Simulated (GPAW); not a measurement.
# Al (Im-3m) in GPAW: reference runs

Aim: a first look at Al with PBE, on the cell as given and on a disturbed one.

Everything below comes from runs of GPAW 26.7.0. Logs are shortened: lines on timing, memory, paths and dates and some standing lists are left out, and cuts for length are marked. The log counts tension as positive stress, the text compression.

## Step 1: The crystal as given

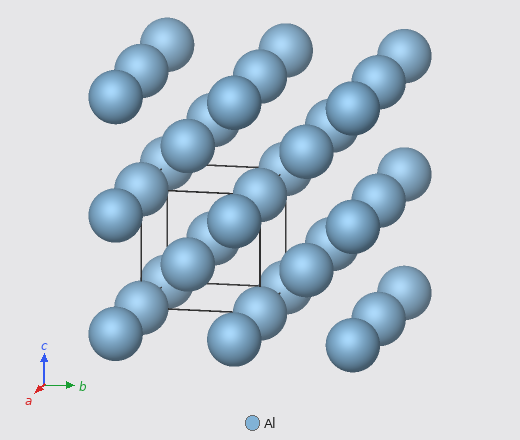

The structure, seen slightly off an axis (aluminium light blue).

This isn't the form of Al at room conditions, which is fcc.

## Step 2: Single point, PBE

File run.py:

```python
from ase import Atoms
from ase.dft.bandgap import bandgap
from ase.io import write
from ase.units import Bohr, GPa
from gpaw import GPAW, PW
from gpaw.elf import elf_from_dft_calculation

atoms = Atoms(['Al'],
              cell=[[-1.59121869, 1.59121869, 1.59121869],
                    [1.59121869, -1.59121869, 1.59121869],
                    [1.59121869, 1.59121869, -1.59121869]],
              scaled_positions=[[0.0, 0.0, 0.0]],
              pbc=True)

calc = GPAW(mode=PW(600),
            xc='PBE',
            kpts={'size': (12, 12, 12), 'gamma': True},
            occupations={'name': 'fermi-dirac', 'width': 0.05},
            nbands=7,
            convergence={'density': 1e-05, 'energy': 1e-05},
            maxiter=150,
            txt='gpaw.txt')
atoms.calc = calc
energy = atoms.get_potential_energy()
forces = atoms.get_forces()
stress = atoms.get_stress()
calc.write('gs.gpw')
write('result.traj', atoms)
print(f'Energy: {energy:.6f} eV')
print('Forces (eV/A):')
print(forces.round(4))
print('Stress (GPa):', (stress / GPa).round(3))
print('Fermi level:', round(calc.get_fermi_level(), 4), 'eV')
print(f'Gap: {bandgap(calc)[0]:.4f} eV, direct: {bandgap(calc, direct=True)[0]:.4f} eV')

# fields on the real-space grid
write('density.cube', atoms, data=calc.get_pseudo_density() * Bohr**3)
write('potential.cube', atoms, data=calc.get_electrostatic_potential())
write('elf.cube', atoms, data=elf_from_dft_calculation(calc).data)
```

Potentials or basis: GPAW PAW data sets (gpaw-data 1.2.1), pw.

On the command line:

```bash
OMP_NUM_THREADS=1 python run.py
```

gpaw.txt:

```text
__  _  _
 | _ |_)|_||  |
 |__||  | ||/\| - 26.7.0

Input parameters:
  mode=PW(ecut=600.0),
  convergence={'density': 1e-05, 'energy': 1e-05},
  kpts=MonkhorstPack(size=(12, 12, 12), gamma=True),
  maxiter=150,
  nbands=7,
  occupations=Occupations(name='fermi-dirac', width=0.05),
  xc=XC(name='PBE')

Diagonalizing LCAO Hamiltonian
Converting LCAO to pw mode

       Al

Atoms  # Å, Bohr magnetons
|   | symbol |        x |        y |        z |    initial magnetic moments |
|---|--------|----------|----------|----------|-----------------------------|
| 0 |     Al | 0.000000 | 0.000000 | 0.000000 | ( 0.0000,  0.0000,  0.0000) |

Unit cell  # Å
| periodic |         x |         y |         z |  lengths |     angles |
|----------|-----------|-----------|-----------|----------|------------|
|      yes | -1.591219 |  1.591219 |  1.591219 | 2.756072 | 109.471221 |
|      yes |  1.591219 | -1.591219 |  1.591219 | 2.756072 | 109.471221 |
|      yes |  1.591219 |  1.591219 | -1.591219 | 2.756072 | 109.471221 |

Number of symmetries: 48
Symmetry operations  # r_c * U_cc + t_c -> r_c
|    | kind |            matrix            |
|----|------|------------------------------|
|  0 |  σ   |  1, 1, 1,  0, 0,-1,  0,-1, 0 |
|  1 |  C4  |  1, 1, 1,  0, 0,-1, -1, 0, 0 |
|  2 |  C2  |  1, 1, 1,  0,-1, 0,  0, 0,-1 |
|  3 |  S6  |  1, 1, 1,  0,-1, 0, -1, 0, 0 |
|  4 |  S6  |  1, 1, 1, -1, 0, 0,  0, 0,-1 |
|  5 |  C4  |  1, 1, 1, -1, 0, 0,  0,-1, 0 |
|  6 |  E   |  1, 0, 0,  0, 1, 0,  0, 0, 1 |
|  7 |  σ   |  1, 0, 0,  0, 1, 0, -1,-1,-1 |
|  8 |  σ   |  1, 0, 0,  0, 0, 1,  0, 1, 0 |
|  9 |  C3  |  1, 0, 0,  0, 0, 1, -1,-1,-1 |
| 10 |  C3  |  1, 0, 0, -1,-1,-1,  0, 1, 0 |
| 11 |  σ   |  1, 0, 0, -1,-1,-1,  0, 0, 1 |
| 12 |  σ   |  0, 1, 0,  1, 0, 0,  0, 0, 1 |
| 13 |  C2  |  0, 1, 0,  1, 0, 0, -1,-1,-1 |
| 14 |  C3  |  0, 1, 0,  0, 0, 1,  1, 0, 0 |
| 15 |  S4  |  0, 1, 0,  0, 0, 1, -1,-1,-1 |
| 16 |  S4  |  0, 1, 0, -1,-1,-1,  1, 0, 0 |
| 17 |  C3  |  0, 1, 0, -1,-1,-1,  0, 0, 1 |
| 18 |  C3  |  0, 0, 1,  1, 0, 0,  0, 1, 0 |
| 19 |  S4  |  0, 0, 1,  1, 0, 0, -1,-1,-1 |
| 20 |  σ   |  0, 0, 1,  0, 1, 0,  1, 0, 0 |
| 21 |  C3  |  0, 0, 1,  0, 1, 0, -1,-1,-1 |
| 22 |  C2  |  0, 0, 1, -1,-1,-1,  1, 0, 0 |
| 23 |  S4  |  0, 0, 1, -1,-1,-1,  0, 1, 0 |
| 24 |  C4  |  0, 0,-1,  1, 1, 1,  0,-1, 0 |
| 25 |  σ   |  0, 0,-1,  1, 1, 1, -1, 0, 0 |
| 26 |  S6  |  0, 0,-1,  0,-1, 0,  1, 1, 1 |
| 27 |  C2  |  0, 0,-1,  0,-1, 0, -1, 0, 0 |
| 28 |  C4  |  0, 0,-1, -1, 0, 0,  1, 1, 1 |
| 29 |  S6  |  0, 0,-1, -1, 0, 0,  0,-1, 0 |
| 30 |  S6  |  0,-1, 0,  1, 1, 1,  0, 0,-1 |
| 31 |  C4  |  0,-1, 0,  1, 1, 1, -1, 0, 0 |
| 32 |  C4  |  0,-1, 0,  0, 0,-1,  1, 1, 1 |
| 33 |  S6  |  0,-1, 0,  0, 0,-1, -1, 0, 0 |
| 34 |  σ   |  0,-1, 0, -1, 0, 0,  1, 1, 1 |
| 35 |  C2  |  0,-1, 0, -1, 0, 0,  0, 0,-1 |
| 36 |  C2  | -1, 0, 0,  1, 1, 1,  0, 0,-1 |
| 37 |  S6  | -1, 0, 0,  1, 1, 1,  0,-1, 0 |
| 38 |  S6  | -1, 0, 0,  0, 0,-1,  1, 1, 1 |
| 39 |  C2  | -1, 0, 0,  0, 0,-1,  0,-1, 0 |
| 40 |  C2  | -1, 0, 0,  0,-1, 0,  1, 1, 1 |
| 41 |  i   | -1, 0, 0,  0,-1, 0,  0, 0,-1 |
| 42 |  S4  | -1,-1,-1,  1, 0, 0,  0, 1, 0 |
| 43 |  C3  | -1,-1,-1,  1, 0, 0,  0, 0, 1 |
| 44 |  C3  | -1,-1,-1,  0, 1, 0,  1, 0, 0 |
| 45 |  σ   | -1,-1,-1,  0, 1, 0,  0, 0, 1 |
| 46 |  S4  | -1,-1,-1,  0, 0, 1,  1, 0, 0 |
| 47 |  C2  | -1,-1,-1,  0, 0, 1,  0, 1, 0 |

BZ-sampling:
  Number of BZ points: 1728
  Number of IBZ points: 72

  Monkhorst-Pack size: [12, 12, 12]
  Monkhorst-Pack shift: [0.041666666666666664, 0.041666666666666664, 0.041666666666666664]

K-points  # in reciprocal-cell coordinates
|     |                                coordinates |     weight |
|-----|--------------------------------------------|------------|
|   0 | ( -0.00000000,  -0.00000000,  -0.00000000) | 0.00057870 |
|   1 | (  0.08333333,  -0.00000000,  -0.00000000) | 0.00694444 |
|   2 | (  0.08333333,   0.08333333,  -0.08333333) | 0.00347222 |
|   3 | (  0.16666667,  -0.00000000,  -0.08333333) | 0.01388889 |
|   4 | (  0.16666667,  -0.00000000,  -0.00000000) | 0.00694444 |
|   5 | (  0.16666667,   0.08333333,  -0.08333333) | 0.01388889 |
|   6 | (  0.16666667,   0.16666667,  -0.16666667) | 0.00347222 |
|   7 | (  0.25000000,  -0.08333333,  -0.08333333) | 0.00462963 |
|   8 | (  0.25000000,  -0.00000000,  -0.08333333) | 0.02777778 |
|   9 | (  0.25000000,  -0.00000000,  -0.00000000) | 0.00694444 |
| ... |                                            |            |
|  71 | (  0.50000000,   0.50000000,   0.50000000) | 0.00057870 |

Plane wave coefficients: 555
Cutoff: 600.0 eV

Spin-components: 1 (collinear spins)
Bands:           7
Projectors:      5
Spin-degeneracy: 2
Datatype:        complex128

Density:
  Valence electrons: 3.0
  Components: 1
  Grid points: [16 16 16]
  Charge: 0.0  # |e|

Potential:
  Grid points: [16 16 16]

species:
  Al:
    name:    Aluminium
    Z:       13.0
    valence: 3
    core:    10
    charge:  0.0  # [|e|]
    compensation charges:
      type: gauss
      rc: 0.34  # [Å]
      lmax: 2
    cutoffs:
      filter: 1.91  # [Å]
      core: 2.36  # [Å]
    projectors
    | kind |    occ | energy [eV] | rcut [Å] |
    |------|--------|-------------|----------|
    |   3s |  2.000 |      -7.753 |    1.085 |
    |   3p |  1.000 |      -2.712 |    1.085 |
    |    s |        |      19.459 |    1.085 |
    |    p |        |      24.499 |    1.085 |
    |    d |        |       0.000 |    1.085 |

    Using partial waves for Al as LCAO basis

Reference energy: -6603.423265  # eV

eigensolver:
  PPCG
  Converge bands: occupied
  niter=2

density mixing:
  MSR1-Mixer
  Pratt-step length: 0.05
  Maximum mixing coefficient: 0.75
  Old densities: 10
  SVD Regularization: 0.005
  Good broyden scale: 1.0
  Trust region scale: 1.0
  Backstep threshold: 4.0
  History deletion threshold: 6.0
  Fourier metric: weight=20.0, sigma=0.015

occupation numbers:
  Fermi-Dirac:
    width: 0.0500  # eV

poisson solver:
  ecut: 4800.0  # eV

xc functional:
  name: PBE with 2 nearest neighbor stencil

convergence criteria:
- Maximum integral of absolute [dens]ity change: 1e-05 electrons / valence electron
- Maximum [total energy] change in last 3 cyles: 1e-05 eV / valence electron
- Maximum integral of absolute [eigenst]ate change: 4e-08 eV^2 / valence electron
maximum number of iterations: 150

SCF iterations
|iter     | |      energy | eigst |  dens |
|---------|-|-------------|-------|-------|
|iter:   1| |   -3.627940 | -0.21 |       |
|iter:   2| |   -3.627995 | -3.37 | -0.99 |
|iter:   3| |   -3.626165 | -3.30 | -1.01 |
|iter:   4| |   -3.626574 | -3.92 | -1.58 |
|iter:   5| |   -3.626595 | -5.88 | -2.83 |
|iter:   6| |   -3.626599c| -6.34 | -3.22 |
|iter:   7| |   -3.626599c| -8.46c| -4.82 |
|iter:   8| |   -3.626599c| -9.17c| -5.30c|

Converged in 8 steps
Energy contributions relative to reference atoms: (reference = -6603.423265)

Energy contributions:
  Kinetic:           5.088989
  Coulomb:          -2.857486
  Zero:             -0.007547
  External:          0.000000
  Xc:               -5.848495
  Entropy:          -0.004120
  Spinorbit:         0.000000
  ----------------------------
  Free energy:      -3.628659
  Extrapolated:     -3.626599

dipole moment: (-2.731568, -2.731568, -2.731568)  # |e|*Ang

Fermi level: 7.376
Eigenvalues  # (at kpt = [-0.000, -0.000, -0.000])
| band index |      eig [eV] | occ [0-2] |
|------------|---------------|-----------|
|          0 |        -3.909 |     2.000 |
|          1 |        20.819 |     0.000 |
|          2 |        20.819 |     0.000 |
|          3 |        20.820 |     0.000 |
|          4 |        22.448 |     0.000 |
|          5 |        22.448 |     0.000 |
|          6 |        22.448 |     0.000 |

No gap
No difference between direct/indirect transitions

Forces  # eV/Ang
|       x |       y |        z |
|---------|---------|----------|
| 0.00000 | 0.00000 | -0.00000 |  # Al   0

Stress tensor  # eV/Ang^3
|         x |         y |         z |
|-----------|-----------|-----------|
| -0.024899 |  0.000000 |  0.000000 |
|  0.000000 | -0.024899 | -0.000000 |
|  0.000000 | -0.000000 | -0.024899 |

# Writing to gs.gpw (mode='')
```

stdout:

```text
Energy: -3.626599 eV
Forces (eV/A):
[[ 0.  0. -0.]]
Stress (GPa): [-3.989 -3.989 -3.989 -0.     0.     0.   ]
Fermi level: 7.3756 eV
Gap: 0.0000 eV, direct: 0.0000 eV
```

Run time: 5.9 s. Hardware: 1 thread of Arm Neoverse V1, shared host; peak memory 0.13 GiB.

Results:

```yaml
Free_energy: -3.6287 eV
Pressure: 4.0 GPa
Band_gap_on_the_k_mesh: none (metal or under the smearing width)
```

Levels at points of the mesh, in eV from the Fermi level:
```csv
k point,band 1,band 2,band 3,band 4
"(0.00, 0.00, 0.00)",-11.28,13.44,13.44,13.44
"(0.50, 0.50, 0.00)",-4.40,-3.87,8.34,8.37
"(0.50, 0.50, 0.50)",1.93,1.93,1.93,2.96
```

Axes a, b and c in the maps are those of the conventional cell.

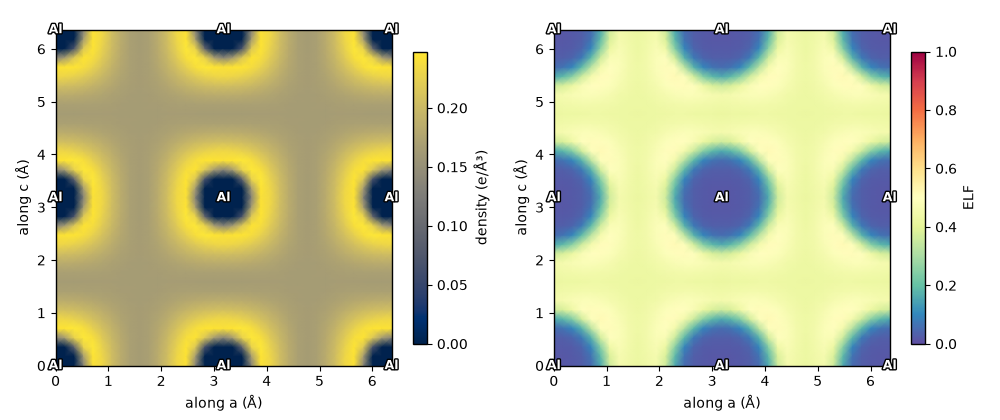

Density (left) and ELF (right) in the ac plane at y = 0.000 (fractional), which holds Al. Only atoms in the plane are labelled. Both are smooth PAW fields of the valence electrons: close to the nuclei they are not physical.

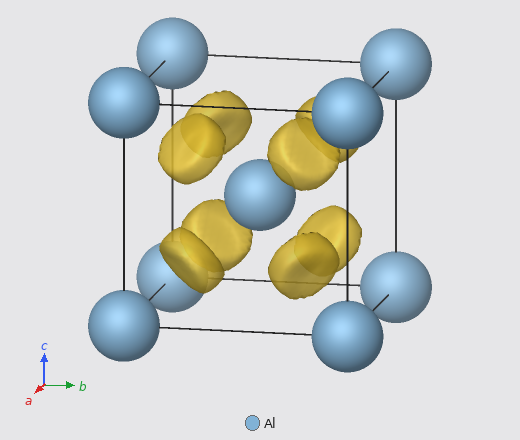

Surface of ELF = 0.55, just under the lower of the main maxima, in one cell; it is cut at the cell's faces.

The highest ELF values outside the cores: 0.61 on the Al–Al line, 1.3 Å from Al.

## Step 3: Single point, PBE (cell strained at random at fixed volume)

File run.py:

```python
from ase import Atoms
from ase.dft.bandgap import bandgap
from ase.io import write
from ase.units import GPa
from gpaw import GPAW, PW

atoms = Atoms(['Al'],
              cell=[[-1.69895, 1.564306, 1.600798],
                    [1.630953, -1.582909, 1.551404],
                    [1.660366, 1.544325, -1.619401]],
              scaled_positions=[[-0.000693, 0.012387, 0.005849]],
              pbc=True)

calc = GPAW(mode=PW(600),
            xc='PBE',
            kpts={'size': (12, 12, 12), 'gamma': True},
            occupations={'name': 'fermi-dirac', 'width': 0.05},
            nbands=7,
            convergence={'density': 1e-05, 'energy': 1e-05},
            maxiter=150,
            txt='gpaw.txt')
atoms.calc = calc
energy = atoms.get_potential_energy()
forces = atoms.get_forces()
stress = atoms.get_stress()
calc.write('gs.gpw')
write('result.traj', atoms)
print(f'Energy: {energy:.6f} eV')
print('Forces (eV/A):')
print(forces.round(4))
print('Stress (GPa):', (stress / GPa).round(3))
print('Fermi level:', round(calc.get_fermi_level(), 4), 'eV')
print(f'Gap: {bandgap(calc)[0]:.4f} eV, direct: {bandgap(calc, direct=True)[0]:.4f} eV')
```

Potentials or basis: GPAW PAW data sets (gpaw-data 1.2.1), pw.

On the command line:

```bash
OMP_NUM_THREADS=1 python run.py
```

gpaw.txt:

```text
__  _  _
 | _ |_)|_||  |
 |__||  | ||/\| - 26.7.0

Input parameters:
  mode=PW(ecut=600.0),
  convergence={'density': 1e-05, 'energy': 1e-05},
  kpts=MonkhorstPack(size=(12, 12, 12), gamma=True),
  maxiter=150,
  nbands=7,
  occupations=Occupations(name='fermi-dirac', width=0.05),
  xc=XC(name='PBE')

Diagonalizing LCAO Hamiltonian
Converting LCAO to pw mode

       Al

Atoms  # Å, Bohr magnetons
|   | symbol |        x |         y |        z |    initial magnetic moments |
|---|--------|----------|-----------|----------|-----------------------------|
| 0 |     Al | 0.031091 | -0.011659 | 0.008636 | ( 0.0000,  0.0000,  0.0000) |

Unit cell  # Å
| periodic |         x |         y |         z |  lengths |     angles |
|----------|-----------|-----------|-----------|----------|------------|
|      yes | -1.698950 |  1.564306 |  1.600798 | 2.809989 | 107.055190 |
|      yes |  1.630953 | -1.582909 |  1.551404 | 2.751811 | 112.508414 |
|      yes |  1.660366 |  1.544325 | -1.619401 | 2.786434 | 110.940296 |

Number of symmetries: 1
Symmetry operations  # r_c * U_cc + t_c -> r_c
|   | kind |            matrix            |
|---|------|------------------------------|
| 0 |  E   |  1, 0, 0,  0, 1, 0,  0, 0, 1 |

BZ-sampling:
  Number of BZ points: 1728
  Number of IBZ points: 868

  Monkhorst-Pack size: [12, 12, 12]
  Monkhorst-Pack shift: [0.041666666666666664, 0.041666666666666664, 0.041666666666666664]

K-points  # in reciprocal-cell coordinates
|     |                                coordinates |     weight |
|-----|--------------------------------------------|------------|
|   0 | ( -0.00000000,  -0.00000000,  -0.00000000) | 0.00057870 |
|   1 | ( -0.00000000,  -0.00000000,   0.08333333) | 0.00115741 |
|   2 | ( -0.00000000,  -0.00000000,   0.16666667) | 0.00115741 |
|   3 | ( -0.00000000,  -0.00000000,   0.25000000) | 0.00115741 |
|   4 | ( -0.00000000,  -0.00000000,   0.33333333) | 0.00115741 |
|   5 | ( -0.00000000,  -0.00000000,   0.41666667) | 0.00115741 |
|   6 | ( -0.00000000,  -0.00000000,   0.50000000) | 0.00057870 |
|   7 | ( -0.00000000,   0.08333333,  -0.41666667) | 0.00115741 |
|   8 | ( -0.00000000,   0.08333333,  -0.33333333) | 0.00115741 |
|   9 | ( -0.00000000,   0.08333333,  -0.25000000) | 0.00115741 |
| ... |                                            |            |
| 867 | (  0.50000000,   0.50000000,   0.50000000) | 0.00057870 |

Plane wave coefficients: 550
Cutoff: 600.0 eV

Spin-components: 1 (collinear spins)
Bands:           7
Projectors:      5
Spin-degeneracy: 2
Datatype:        complex128

Density:
  Valence electrons: 3.0
  Components: 1
  Grid points: [16 16 16]
  Charge: 0.0  # |e|

Potential:
  Grid points: [16 16 16]

species:
  Al:
    name:    Aluminium
    Z:       13.0
    valence: 3
    core:    10
    charge:  0.0  # [|e|]
    compensation charges:
      type: gauss
      rc: 0.34  # [Å]
      lmax: 2
    cutoffs:
      filter: 1.91  # [Å]
      core: 2.36  # [Å]
    projectors
    | kind |    occ | energy [eV] | rcut [Å] |
    |------|--------|-------------|----------|
    |   3s |  2.000 |      -7.753 |    1.085 |
    |   3p |  1.000 |      -2.712 |    1.085 |
    |    s |        |      19.459 |    1.085 |
    |    p |        |      24.499 |    1.085 |
    |    d |        |       0.000 |    1.085 |

    Using partial waves for Al as LCAO basis

Reference energy: -6603.423265  # eV

eigensolver:
  PPCG
  Converge bands: occupied
  niter=2

density mixing:
  MSR1-Mixer
  Pratt-step length: 0.05
  Maximum mixing coefficient: 0.75
  Old densities: 10
  SVD Regularization: 0.005
  Good broyden scale: 1.0
  Trust region scale: 1.0
  Backstep threshold: 4.0
  History deletion threshold: 6.0
  Fourier metric: weight=20.0, sigma=0.015

occupation numbers:
  Fermi-Dirac:
    width: 0.0500  # eV

poisson solver:
  ecut: 4800.0  # eV

xc functional:
  name: PBE with 2 nearest neighbor stencil

convergence criteria:
- Maximum integral of absolute [dens]ity change: 1e-05 electrons / valence electron
- Maximum [total energy] change in last 3 cyles: 1e-05 eV / valence electron
- Maximum integral of absolute [eigenst]ate change: 4e-08 eV^2 / valence electron
maximum number of iterations: 150

SCF iterations
|iter     | |      energy | eigst |  dens |
|---------|-|-------------|-------|-------|
|iter:   1| |   -3.626061 | -0.21 |       |
|iter:   2| |   -3.626187 | -3.35 | -0.99 |
|iter:   3| |   -3.624668 | -3.30 | -1.01 |
|iter:   4| |   -3.625077 | -3.91 | -1.58 |
|iter:   5| |   -3.625096 | -5.90 | -2.83 |
|iter:   6| |   -3.625100c| -6.36 | -3.23 |
|iter:   7| |   -3.625100c| -8.48c| -4.80 |
|iter:   8| |   -3.625100c| -9.27c| -5.30c|

Converged in 8 steps
Energy contributions relative to reference atoms: (reference = -6603.423265)

Energy contributions:
  Kinetic:           5.159302
  Coulomb:          -2.914087
  Zero:             -0.007498
  External:          0.000000
  Xc:               -5.860835
  Entropy:          -0.003964
  Spinorbit:         0.000000
  ----------------------------
  Free energy:      -3.627082
  Extrapolated:     -3.625100

dipole moment: (-8.447077, 2.707031, 2.897279)  # |e|*Ang

Fermi level: 7.385
Eigenvalues  # (at kpt = [-0.000, -0.000, -0.000])
| band index |      eig [eV] | occ [0-2] |
|------------|---------------|-----------|
|          0 |        -3.911 |     2.000 |
|          1 |        20.053 |     0.000 |
|          2 |        20.494 |     0.000 |
|          3 |        21.389 |     0.000 |
|          4 |        21.703 |     0.000 |
|          5 |        22.323 |     0.000 |
|          6 |        23.184 |     0.000 |

No gap
No difference between direct/indirect transitions

Forces  # eV/Ang
|       x |        y |        z |
|---------|----------|----------|
| 0.00000 | -0.00000 | -0.00000 |  # Al   0

Stress tensor  # eV/Ang^3
|         x |         y |         z |
|-----------|-----------|-----------|
| -0.032583 | -0.002980 | -0.008894 |
| -0.002980 | -0.021994 | -0.003712 |
| -0.008894 | -0.003712 | -0.022200 |

# Writing to gs.gpw (mode='')
```

It took 49 s on 1 thread of Arm Neoverse V1, shared host; peak memory 0.25 GiB.

What came out:

| Item | Value |
| --- | --- |
| Free energy | -3.6271 eV |
| Pressure | 4.1 GPa |
| Band gap on the k mesh | none (metal or under the smearing width) |

Stress tensor (GPa, compression positive):
```
5.22 0.48 1.43
0.48 3.52 0.59
1.43 0.59 3.56
```
